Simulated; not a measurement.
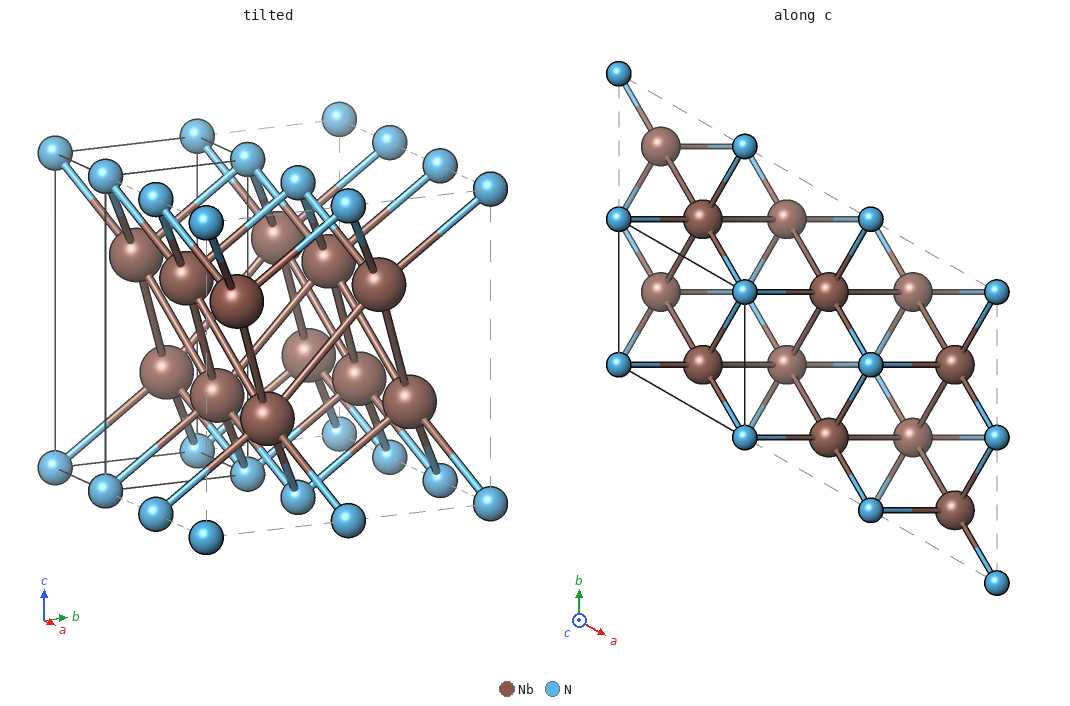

We look at a ball-and-stick model of the crystal slightly off an axis and along the c axis. One conventional unit cell is drawn solid; the view covers 3×2×1 cells. Cell: a = 3.081 Å, b = 3.081 Å, c = 4.892 Å, α = 90.00°, β = 90.00°, γ = 120.00°.

- The stoichiometry is Nb₂N.
- Space group: P-3m1 (No. 164). Lattice: primitive hexagonal.
- Counting shared atoms by their share gives 2 Nb, 1 N, or 3 atoms.
- The coordination shell of Nb holds three Nb and three N (about 2.7 Å to Nb, 2.3 Å to N). N bonds to six Nb in a distorted octahedral arrangement at about 2.3 Å. Some metal-metal contacts may not be counted.
- The bonds build a three-dimensional framework.

Origin of the cell: a structure listed in the Materials Project, with elements exchanged, so it need not be a known form of the compound. The cell was then strained or its atoms displaced on purpose. The program was used for an electronic-structure calculation on it.

At this level of theory the cell isn't at rest (compressed, at 7 GPa and forces up to 4.8 eV/Å), so its distances can differ from those at equilibrium, the more so the softer the solid.

Time and hardware: the PBE single point behind this (3 atoms in its input) took 7.1 s (wall time) on one thread (processor not recorded). The program was a development build.
